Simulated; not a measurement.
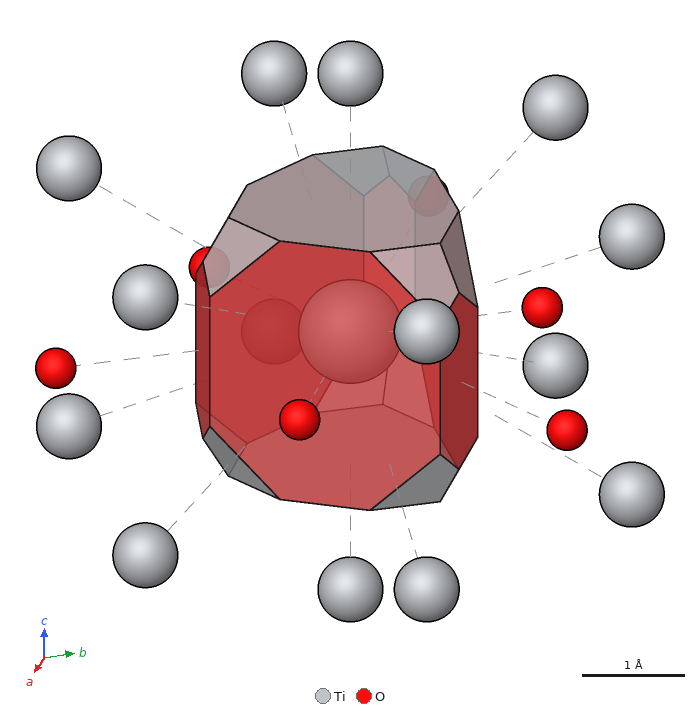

The polyhedron is the computed Voronoi (Dirichlet) cell of the central atom: each face lies in the plane that bisects the line to a neighbour. Central atom: Ti2 (1a) in TiO; faces take the colour of the neighbour behind them. Origin: coordinates from a relaxation in a fixed cell with the program, DFT PBE, scalar-relativistic, plane waves, PAW.

TiO, space group P-62m (No. 189), a = 4.989 Å, b = 4.989 Å, c = 2.873 Å, α = 90.00°, β = 90.00°, γ = 120.00°

| site | Wyckoff | x | y | z |
| --- | --- | --- | --- | --- |
| Ti1 | 2d | 0.6667 | 0.3333 | 0.5000 |
| Ti2 | 1a | 0.0000 | 0.0000 | 0.0000 |
| O | 3f | 0.6057 | 0.6057 | 0.0000 |

### What is the volume of this Voronoi cell?

12.9 Å³, against a mean of 10.3 Å³ per atom in this structure.

### Give the Voronoi index ⟨n3,n4,n5,n6,…⟩ (numbers of faces with 3, 4, 5, 6 … edges).

20 faces, index ⟨0,12,0,3,0,3,2⟩.

### Which neighbours share a face with the central atom?

6 O (69 % of the solid angle) and 14 Ti (31 % of the solid angle).

Cost: the PBE relaxation behind this (6 atoms in its input) took 49 s of wall time on one thread (processor not recorded). The program was a development build.
